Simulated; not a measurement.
AlP (space group P6_3mc, No. 186). Coordinates: the end point of a relaxation with the program, DFT PBE+D3(BJ), scalar-relativistic, plane waves, PAW.

```xyz
4
Lattice="3.8476 0.0000 0.0000 -1.9238 3.3321 0.0000 0.0000 0.0000 6.3206" Properties=species:S:1:pos:R:3 pbc="T T T"
Al    0.0000    2.2214    0.0012
Al    1.9238    1.1107    3.1615
P     0.0000    2.2214    2.3690
P     1.9238    1.1107    5.5293
```

Bonds are taken as Al–P below 2.7 Å; no other contact counts. Simplification: prune 0- and 1-connected atoms, fold 2-connected ones into links.

What net does this leave?

The result is a uninodal 4-connected, three-periodic net: Al and P are 4-connected nodes. It is the lon net, known from lonsdaleite, wurtzite and tridymite. It is a single net, without interpenetration.

```tsv
node	links	point symbol	coordination sequence
Al and P	4	6⁶	4 12 25 44 67 96
```

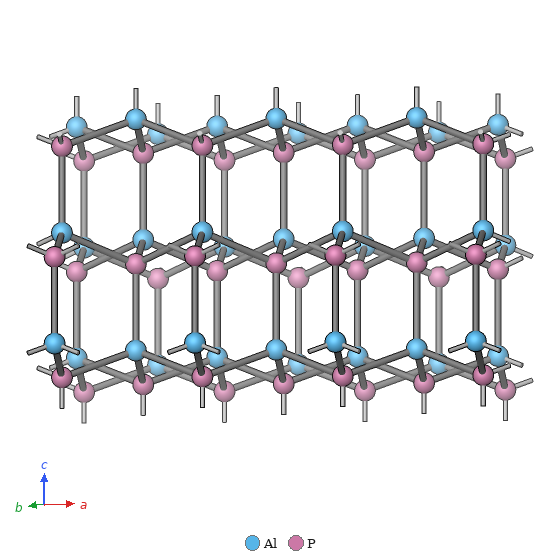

Nodes are coloured by element. Short stubs are edges that leave the cut-out.

Cost: the PBE+D3(BJ) cell relaxation behind this (4 atoms in its input) took 16 s on one thread of Intel Xeon Platinum 8488C (Sapphire Rapids). The host was shared, so the time is rough. The program was a development build.
